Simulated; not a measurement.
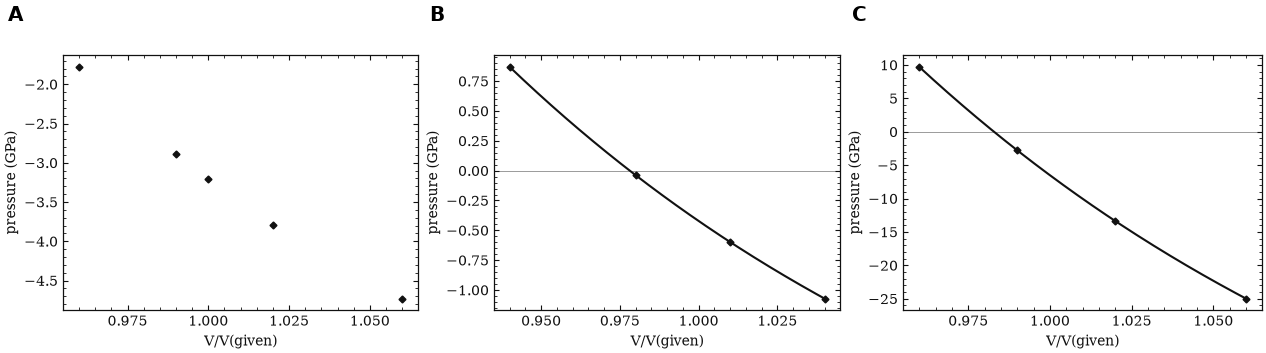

Each panel shows the pressure against V/V(given) for one of these solids: CuI, P6_3mc (No. 186), 28.5 Å³/atom; K₂S, Fm-3m (No. 225), 33.6 Å³/atom; Re, R-3m (No. 166), 14.8 Å³/atom.

Computed with an electronic-structure code: periodic Kohn-Sham DFT of a crystal at fixed atoms, scaled to the stated factor times the given cell; pressure positive in compression, energy less spherical unpolarised free atoms. Level: PBEsol.

Question: Match the panels to the solids.

Answer: A is CuI (pressure from −4.730 GPa to −1.779 GPa); B is K₂S (pressure from −1.072 GPa to 0.869 GPa); C is Re (pressure from −25.0 GPa to 9.7 GPa).

For CuI, limits of the calculation: PAW files made with PBE; field gradient without spin-orbit coupling on heavy atoms; no spin-orbit coupling on heavy atoms; the volumes run don't bracket the minimum of the energy, so any equilibrium value is extrapolated; the atomic fractions, and in a volume scan the shape, are frozen while scaling, which makes layered, chain and framework solids too stiff.

For K₂S, limits of the calculation: PAW files made with PBE.

For Re, limits of the calculation: PAW files made with PBE; field gradient without spin-orbit coupling on heavy atoms; no gap: field gradients move with the k mesh; no spin-orbit coupling on heavy atoms; the atomic fractions, and in a volume scan the shape, are frozen while scaling, which makes layered, chain and framework solids too stiff.

Timing: 13 timed runs behind this (inputs of 3 to 4 atoms) needed 2.9 to 94 s of wall time each (median 18 s), on one thread of Arm Neoverse V1 or Arm Neoverse V2. Launch command of the longest: `dft run input.yaml --threads 1 --pin off --max-ram 6144MiB --backend cpu --events-out ev --progress --plain --runs-dir out`. The hosts were shared with other jobs. The program was a development build.
